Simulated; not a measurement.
Start from this file.

```
CELL_PARAMETERS angstrom
2.53164 0.00000 0.00000
-1.26582 2.19246 0.00000
0.00000 0.00000 3.86794
ATOMIC_POSITIONS crystal
Co 0.33333 0.66667 0.25000
Co 0.66667 0.33333 0.75000
```

### Describe what this structure looks like.

The element is cobalt. It belongs to space group P6_3/mmc (No. 194) and has a primitive hexagonal lattice. It adopts the structure known as hexagonal close-packed (Mg type). The cell holds two atoms. Around each Co lie twelve Co in an anticuboctahedral arrangement at 2.42 to 2.53 Å. The bonds build a three-dimensional framework.

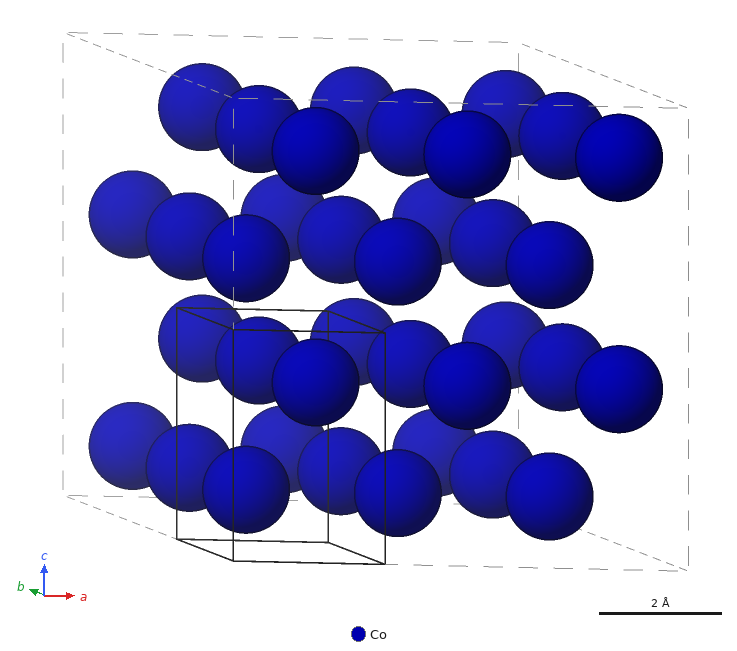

The image is a spheres-only drawing of a crystal, viewed slightly off an axis. Solid lines give the conventional unit cell, repeated here 3×3×2 times. Colours: cobalt blue.

The initial geometry was a structure based on an entry of the Materials Project. The cell was then strained or its atoms displaced on purpose. It was set up as input for a calculation with the program.

The PBE cell relaxation behind this (2 atoms in its input) lasted 0.03 s of wall time on 8 threads of AMD EPYC 7B13 (Zen 3). The command was `dft run input.yaml --threads 8 --pin off --max-ram 20480MiB --backend cpu --events-out ev --progress --plain --runs-dir out`. The host was shared with other jobs. The program was a development build.
